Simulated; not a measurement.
## Single-point calculation, with input and output: TiO (part 3 of 3)

The same run, continued: TiO (P4/mmm, 6 atoms in the cell); DFT r2SCAN+U, scalar-relativistic, plane waves, PAW, Ueff = 4 eV on Ti d; cutoff 500 eV, 6×6×8 k-mesh, Gaussian smearing of 0.05 eV, collinear spins. The structure derives from a Materials Project entry. The run did not end well.

Geometry of the input (Å; fractional positions):
```
4.3147  0.0000  0.0000
0.0000  4.3147  0.0000
0.0000  0.0000  4.0114
Ti 0.5000  0.5000  0.0000
Ti 0.0000  0.5000  0.5000
Ti 0.5000  0.0000  0.5000
O  0.0000  0.5000  0.0000
O  0.5000  0.0000  0.0000
O  0.0000  0.0000  0.5000
```

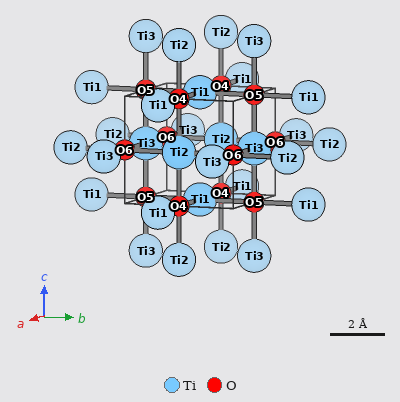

*The structure (ball-and-stick view of the cell of the calculation, seen slightly off an axis; neighbours outside the cell are drawn fainter; atoms are numbered from 1 in the order of the input). An atom can appear more than once, as a periodic image.*

## Log, continued
```
SCF iter  49: F=-9217.679492 eV  HF=-9217.685815 eV  |F-HF|=6.32e-3  |Δ(HF+E_count)|=   1.57e-2  Δρ=4.27e-3 (↑8.14e-4 ↓4.27e-3)  dr2=1.78e-2  dr2_τ=2.13e-4  dr2_m=2.78e-3  M=0.000 μB ∫|m|=3.696 μB  β_m=0.30  ethr=9.96e-6  ⟨swp⟩=2.7  Hψ=7099  notcnv=0  defer=213  κ⁻¹=3.6e-4(r=8)
SCF iter  50: F=-9217.618024 eV  HF=-9217.569800 eV  |F-HF|=4.82e-2  |Δ(HF+E_count)|=   1.16e-1  Δρ=6.69e-3 (↑7.80e-4 ↓6.69e-3)  dr2=2.18e-2  dr2_τ=6.36e-4  dr2_m=7.67e-3  M=0.000 μB ∫|m|=3.773 μB  β_m=0.30  ethr=9.96e-6  ⟨swp⟩=2.8  Hψ=7539  notcnv=0  defer=192  κ⁻¹=9.9e-5(r=8)
SCF iter  51: F=-9217.652847 eV  HF=-9217.714075 eV  |F-HF|=6.12e-2  |Δ(HF+E_count)|=         —  Δρ=9.85e-3 (↑5.94e-4 ↓9.85e-3)  dr2=3.15e-2  dr2_τ=1.41e-3  dr2_m=1.68e-2  M=0.000 μB ∫|m|=3.791 μB  β_m=0.30  ethr=9.96e-6  ⟨swp⟩=2.3  Hψ=5777  notcnv=0  defer=178
Mixer restart at iter 51: flushing history
SCF iter  52: F=-9217.667482 eV  HF=-9217.708638 eV  |F-HF|=4.12e-2  |Δ(HF+E_count)|=   5.44e-3  Δρ=8.00e-3 (↑5.97e-4 ↓8.00e-3)  dr2=2.21e-2  dr2_τ=4.29e-4  dr2_m=1.13e-2  M=0.000 μB ∫|m|=3.768 μB  β_m=0.30  ethr=9.96e-6  ⟨swp⟩=2.0  Hψ=6740  notcnv=0  defer=181  κ⁻¹=1.0e0(r=1)
Mixer restart at iter 52: flushing history
SCF iter  53: F=-9217.617811 eV  HF=-9214.155301 eV  |F-HF|=3.46e0  |Δ(HF+E_count)|=         —  Δρ=2.83e-3 (↑2.80e-3 ↓2.83e-3)  dr2=9.09e-3  dr2_τ=2.11e-4  dr2_m=2.04e-3  M=0.000 μB ∫|m|=3.748 μB  β_m=1.00  ethr=9.96e-6  ⟨swp⟩=3.5  Hψ=9046  notcnv=0  defer=193
Mixer restart at iter 53: flushing history
SCF iter  54: F=-9217.685384 eV  HF=-9217.685442 eV  |F-HF|=5.79e-5  |Δ(HF+E_count)|=    3.53e0  Δρ=2.21e-3 (↑2.21e-3 ↓2.21e-3)  dr2=8.66e-3  dr2_τ=3.10e-4  dr2_m=6.38e-4  M=0.000 μB ∫|m|=3.715 μB  β_m=0.30  ethr=9.26e-5  ⟨swp⟩=2.7  Hψ=6045  notcnv=0  defer=191
SCF iter  55: F=-9217.688687 eV  HF=-9217.688859 eV  |F-HF|=1.72e-4  |Δ(HF+E_count)|=   3.42e-3  Δρ=1.48e-3 (↑1.48e-3 ↓1.40e-3)  dr2=3.56e-3  dr2_τ=4.35e-5  dr2_m=4.55e-4  M=0.000 μB ∫|m|=3.709 μB  β_m=0.30  ethr=1.60e-5  ⟨swp⟩=1.3  Hψ=4391  notcnv=0  defer=191  κ⁻¹=1.0e0(r=1)
SCF iter  56: F=-9217.690895 eV  HF=-9217.691078 eV  |F-HF|=1.84e-4  |Δ(HF+E_count)|=   2.22e-3  Δρ=7.60e-4 (↑7.60e-4 ↓5.46e-4)  dr2=5.59e-4  dr2_τ=7.84e-6  dr2_m=1.87e-4  M=0.000 μB ∫|m|=3.698 μB  β_m=0.30  ethr=6.60e-6  ⟨swp⟩=2.0  Hψ=5301  notcnv=0  defer=192  κ⁻¹=5.6e-2(r=2)
SCF iter  57: F=-9217.691086 eV  HF=-9217.691156 eV  |F-HF|=6.96e-5  |Δ(HF+E_count)|=   7.75e-5  Δρ=5.60e-4 (↑5.60e-4 ↓3.88e-4)  dr2=3.20e-4  dr2_τ=5.00e-6  dr2_m=8.64e-5  M=0.000 μB ∫|m|=3.692 μB  β_m=0.30  ethr=1.03e-6  ⟨swp⟩=2.0  Hψ=4684  notcnv=0  defer=192  κ⁻¹=1.0e-2(r=3)
SCF iter  58: F=-9217.691216 eV  HF=-9217.691230 eV  |F-HF|=1.43e-5  |Δ(HF+E_count)|=   7.46e-5  Δρ=1.39e-4 (↑1.39e-4 ↓1.29e-4)  dr2=6.93e-5  dr2_τ=4.44e-7  dr2_m=5.78e-6  M=0.000 μB ∫|m|=3.686 μB  β_m=0.30  ethr=5.92e-7  ⟨swp⟩=2.0  Hψ=5340  notcnv=0  defer=192  κ⁻¹=4.9e-4(r=4)
SCF iter  59: F=-9217.691241 eV  HF=-9217.691248 eV  |F-HF|=6.46e-6  |Δ(HF+E_count)|=   1.73e-5  Δρ=7.81e-5 (↑7.36e-5 ↓7.81e-5)  dr2=2.55e-5  dr2_τ=1.84e-7  dr2_m=6.24e-7  M=0.000 μB ∫|m|=3.685 μB  β_m=0.30  ethr=1.28e-7  ⟨swp⟩=2.0  Hψ=4710  notcnv=0  defer=192  κ⁻¹=2.2e-4(r=5)
SCF iter  60: F=-9217.691247 eV  HF=-9217.691249 eV  |F-HF|=1.38e-6  |Δ(HF+E_count)|=   1.27e-6  Δρ=5.52e-5 (↑5.31e-5 ↓5.52e-5)  dr2=7.77e-6  dr2_τ=6.08e-8  dr2_m=4.39e-7  M=0.000 μB ∫|m|=3.685 μB  β_m=0.30  ethr=4.72e-8  ⟨swp⟩=2.2  Hψ=5007  notcnv=0  defer=192  κ⁻¹=1.0e-4(r=6)
SCF iter  61: F=-9217.691249 eV  HF=-9217.691247 eV  |F-HF|=1.76e-6  |Δ(HF+E_count)|=   1.46e-6  Δρ=3.14e-5 (↑3.14e-5 ↓2.49e-5)  dr2=1.16e-6  dr2_τ=2.69e-8  dr2_m=2.57e-7  M=0.000 μB ∫|m|=3.685 μB  β_m=0.30  ethr=1.44e-8  ⟨swp⟩=2.2  Hψ=4761  notcnv=0  defer=192  κ⁻¹=3.9e-5(r=7)
SCF iter  62: F=-9217.691250 eV  HF=-9217.691249 eV  |F-HF|=1.02e-6  |Δ(HF+E_count)|=   1.32e-6  Δρ=2.33e-5 (↑2.33e-5 ↓1.57e-5)  dr2=5.90e-7  dr2_τ=1.13e-8  dr2_m=1.51e-7  M=0.000 μB ∫|m|=3.685 μB  β_m=0.30  ethr=2.16e-9  ⟨swp⟩=2.4  Hψ=5620  notcnv=0  defer=192  κ⁻¹=8.8e-6(r=8)
SCF iter  63: F=-9217.691250 eV  HF=-9217.691250 eV  |F-HF|=1.45e-7  |Δ(HF+E_count)|=   1.27e-6  Δρ=1.50e-5 (↑1.50e-5 ↓1.19e-5)  dr2=3.62e-7  dr2_τ=3.91e-9  dr2_m=7.70e-8  M=0.000 μB ∫|m|=3.685 μB  β_m=0.30  ethr=1.09e-9  ⟨swp⟩=2.1  Hψ=4954  notcnv=0  defer=192  κ⁻¹=1.5e-6(r=8)
SCF iter  64: F=-9217.691250 eV  HF=-9217.691250 eV  |F-HF|=8.11e-8  |Δ(HF+E_count)|=   3.75e-7  Δρ=8.97e-6 (↑8.97e-6 ↓5.07e-6)  dr2=1.90e-7  dr2_τ=1.00e-9  dr2_m=1.85e-8  M=0.000 μB ∫|m|=3.685 μB  β_m=0.30  ethr=6.70e-10  ⟨swp⟩=2.1  Hψ=5302  notcnv=0  defer=192  κ⁻¹=6.5e-6(r=8)
SCF iter  65: F=-9217.691250 eV  HF=-9217.691250 eV  |F-HF|=3.70e-9  |Δ(HF+E_count)|=   2.71e-8  Δρ=4.40e-6 (↑4.40e-6 ↓3.61e-6)  dr2=5.68e-8  dr2_τ=4.72e-10  dr2_m=1.66e-9  M=0.000 μB ∫|m|=3.685 μB  β_m=0.30  ethr=3.52e-10  ⟨swp⟩=2.5  Hψ=6057  notcnv=0  defer=192  κ⁻¹=9.4e-6(r=8)
SCF iter  66: F=-9217.691250 eV  HF=-9217.691250 eV  |F-HF|=2.99e-8  |Δ(HF+E_count)|=   3.55e-8  Δρ=5.78e-6 (↑5.78e-6 ↓3.04e-6)  dr2=5.21e-8  dr2_τ=7.70e-10  dr2_m=3.80e-9  M=0.000 μB ∫|m|=3.685 μB  ethr=1.05e-10  ⟨swp⟩=8.6  Hψ=13508  notcnv=0
SCF 1 converged in 66 iterations: F = -9217.691250 eV  dr2 = 5.21e-8
  greatest PAW one-centre occupation: 1.004 electrons in one spin orbital (limit 2), on the Ti atom at site 0 (counted from 0), in its partial waves of l = 1
Symmetry: 4 space group operations
k-points: 104 of 288
Initial density: read from a saved state, or passed on in memory by an earlier SCF of this step, an earlier step, the calling program or the single point that the run made first
Starting moments: Σ|m| = 2.71 μB on 3 of 6 sites; this step starts from the density that it was given
Initial wavefunctions: those read from a saved state, or passed on in memory by an earlier step or the calling program
iter 1 solved again at ethr=9.64e-11 eV; its pass at ethr=1.85e-6 eV (dr2=5.21e-8 eV) is discarded
SCF iter   1: F=-9217.691250 eV  HF=-9217.691250 eV  |F-HF|=2.99e-8  |Δ(HF+E_count)|=         —  Δρ=5.78e-6 (↑5.78e-6 ↓3.04e-6)  dr2=5.21e-8  dr2_τ=7.71e-10  dr2_m=3.80e-9  M=0.000 μB ∫|m|=3.685 μB  ethr=9.64e-11  ⟨swp⟩=1.0  Hψ=39131  notcnv=0
preconditioner: auto → Resta (q_TF=auto, 2.585 Å⁻¹)  ε∞=6.5  [insulator: Δε(μ)=0.668 eV  Ē_g=10.029 eV  σ=0.050 eV  W_gap=1.00  n_scr=18 (ndim 8)  ℏωp=23.5 eV  f_vac=0.018  D(μ)=0.00/eV (n_scr^D=0)  ε∞_Penn≈6.5]
spin=Collinear: Resta preconditioning applied to the charge; magnetization (m = ρ↑ − ρ↓) channel mixes plain (no charge-response kernel on spin).
SCF iter   2: F=-9217.691248 eV  HF=-9217.691251 eV  |F-HF|=2.60e-6  |Δ(HF+E_count)|=   6.06e-7  Δρ=3.49e-5 (↑3.49e-5 ↓2.59e-5)  dr2=3.28e-6  dr2_τ=3.90e-8  dr2_m=9.71e-8  M=0.000 μB ∫|m|=3.686 μB  ethr=1.85e-6  ⟨swp⟩=1.0  Hψ=22048  notcnv=0
SCF iter   3: F=-9217.726300 eV  HF=-9217.728075 eV  |F-HF|=1.77e-3  |Δ(HF+E_count)|=   3.68e-2  Δρ=1.37e-3 (↑1.16e-3 ↓1.37e-3)  dr2=2.75e-3  dr2_τ=8.51e-5  dr2_m=2.93e-4  M=0.000 μB ∫|m|=3.617 μB  ethr=7.47e-9  ⟨swp⟩=1.0  Hψ=39721  notcnv=0
SCF iter   4: F=-9217.733968 eV  HF=-9217.734160 eV  |F-HF|=1.92e-4  |Δ(HF+E_count)|=   6.09e-3  Δρ=4.29e-4 (↑3.56e-4 ↓4.29e-4)  dr2=2.32e-4  dr2_τ=1.08e-5  dr2_m=1.57e-5  M=0.000 μB ∫|m|=3.590 μB  ethr=1.85e-6  ⟨swp⟩=1.1  Hψ=24334  notcnv=0
SCF iter   5: F=-9217.734158 eV  HF=-9217.734161 eV  |F-HF|=2.74e-6  |Δ(HF+E_count)|=   9.98e-7  Δρ=8.24e-5 (↑6.93e-5 ↓8.24e-5)  dr2=8.36e-6  dr2_τ=2.40e-7  dr2_m=1.21e-6  M=0.000 μB ∫|m|=3.589 μB  ethr=6.36e-7  ⟨swp⟩=1.0  Hψ=21593  notcnv=0
```

## What the run reported

| quantity | value |
| --- | --- |
| outcome | stopped at the time limit |
| space group (tolerance 0.01 Å) | P4/mmm (123) |
| hardware | 2 threads of Arm Neoverse V1, 24 GiB of memory available, shared host |
| wall time | 6.5 min (CPU time 13 min) |
| peak memory | 1.9 GiB |

## What went wrong

The run was cut off by its time limit, so the output is incomplete. The electronic state found may not be the lowest one.
